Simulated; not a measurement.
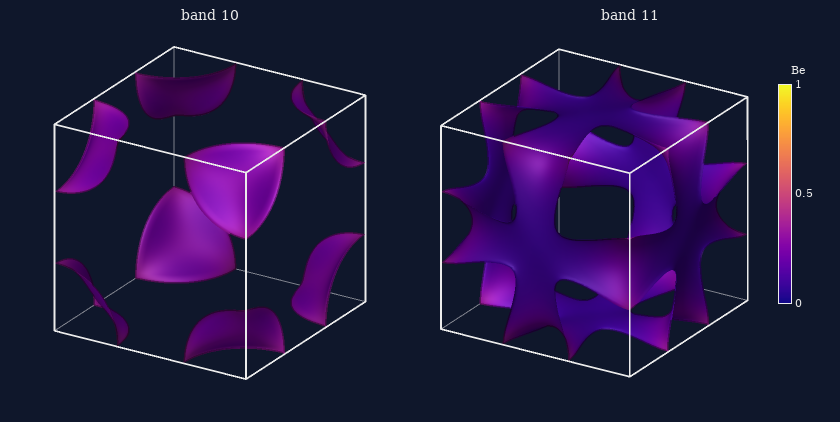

Fermi surface of BeNi in space group Pm-3m, coloured by the weight of the states on Be (Voronoi cells).

Level of theory: DFT PBE, scalar-relativistic, plane waves, PAW; levels and slopes on a dense k mesh at the converged density. No spin polarisation. The levels come from a k mesh of 34×34×34 points. Unrelaxed database geometry (residual pressure 5 GPa). The cell comes from a database of computed structures, not from a measurement.

> How much Be character do the sheets have, and what else?

Band 10: Ni (73 %) and Be (27 %). Band 11: Ni (87 %) and Be (13 %).

A magnetic state wasn't tried and may lie lower.

The run behind this (2 atoms in its input) took 19 s (wall time) on one thread of Arm Neoverse V1, with a peak memory of 0.4 GiB. The host was shared, so the time is rough. The program was a development build.
